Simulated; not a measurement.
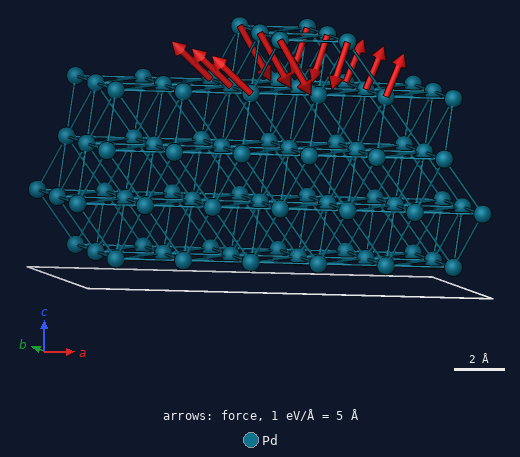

Starting geometry of a slab of composition Pd (cut from the Fm-3m phase) with the computed forces as red arrows. A ball-and-stick model of the 1 × 3 repeat of the cell, outlined in the plane, without the vacuum (origin shifted), seen slightly off an axis.

Case: stripe over 2 of 6 cells, two steps. 12 atoms are held fixed.

These are results of DFT PBE, scalar-relativistic, plane waves, PAW, not measurements.

Input file:
```yaml
crystal:
  lattice:
    - [16.7260837545, 0.0, 0.0]
    - [-1.3938403129, 2.4142022395, 0.0]
    - [0.0, 0.0, 21.1045267986]
  atoms:
    - { symbol: Pd, position: [0.0, 0.0, 0.071074799] }
    - { symbol: Pd, position: [0.0555555556, 0.6666666667, 0.178925201] }
    - { symbol: Pd, position: [0.1111111111, 0.3333333333, 0.286775603] }
    - { symbol: Pd, position: [0.1666666667, 0.0, 0.071074799] }
    - { symbol: Pd, position: [0.2222222222, 0.6666666667, 0.178925201] }
    - { symbol: Pd, position: [0.2777777778, 0.3333333333, 0.286775603] }
    - { symbol: Pd, position: [0.3333333333, 0.0, 0.071074799] }
    - { symbol: Pd, position: [0.3888888889, 0.6666666667, 0.178925201] }
    - { symbol: Pd, position: [0.4444444444, 0.3333333333, 0.286775603] }
    - { symbol: Pd, position: [0.5, 1.0, 0.071074799] }
    - { symbol: Pd, position: [0.5555555556, 0.6666666667, 0.178925201] }
    - { symbol: Pd, position: [0.6111111111, 0.3333333333, 0.286775603] }
    - { symbol: Pd, position: [0.6666666667, 0.0, 0.071074799] }
    - { symbol: Pd, position: [0.7222222222, 0.6666666667, 0.178925201] }
    - { symbol: Pd, position: [0.7777777778, 0.3333333333, 0.286775603] }
    - { symbol: Pd, position: [0.8333333333, 0.0, 0.071074799] }
    - { symbol: Pd, position: [0.8888888889, 0.6666666667, 0.178925201] }
    - { symbol: Pd, position: [0.9444444444, 0.3333333333, 0.286775603] }
    - { symbol: Pd, position: [0.0, 0.0, 0.394626005] }
    - { symbol: Pd, position: [0.1666666667, 0.0, 0.394626005] }
    - { symbol: Pd, position: [0.3333333333, 0.0, 0.394626005] }
    - { symbol: Pd, position: [0.5, 0.0, 0.394626005] }
    - { symbol: Pd, position: [0.6666666667, 0.0, 0.394626005] }
    - { symbol: Pd, position: [0.8333333333, 0.0, 0.394626005] }
    - { symbol: Pd, position: [0.0555555556, 0.6666666667, 0.5024764071] }
    - { symbol: Pd, position: [0.2222222222, 0.6666666667, 0.5024764071] }
basis:
  ecutwfc: 420
kpoints:
  mp_grid: { grid: [2, 12, 1] }
hamiltonian:
  xc: pbe
scf:
  occupations: { method: gaussian, width: 0.1 }
output:
  forces: true
  eigenvalues: true
  populations: true
relax:
  adjacent_minimum: "off"
  f_tol: 0.02
  max_steps: 45
  constraints: [{ sites: [0, 1, 3, 4, 6, 7, 9, 10, 12, 13, 15, 16] }]
efield:
  axis: 3
  dipole_correction: true
  ramp_width: 0.04
```

Command:
```bash
dft run input.yaml --threads 4 --pin off --max-ram 9216MiB --backend cpu --events-out ev --progress --plain --runs-dir out
```

What follows when this structure is relaxed?

It isn't relaxed: the largest force vector, on Pd25, is 0.53 eV/Å. The final displacements follow the starting forces only in part (cosine between the two patterns 0.75). The atom that moves furthest is Pd25 (0.20 Å at 29° to the normal (−c side)). The cell stays as it was. Near-neighbour distances that change, for instance: Pd21–Pd26 2.788 → 2.654 Å, Pd20–Pd25 2.788 → 2.674 Å, Pd19–Pd20 2.788 → 2.894 Å, Pd3–Pd19 2.788 → 2.871 Å. The energy falls by 0.117 eV per cell of the calculation in 4 geometry steps. Largest force component left free by the constraints: 0.46 eV/Å at the start, 0.0034 eV/Å at the end.

The PBE relaxation behind this (26 atoms in its input) needed 5.4 min on 4 threads of Intel Xeon 6975P-C (Granite Rapids), with a peak memory of 5.1 GiB. The host was shared, so the time is rough. The program was a development build.
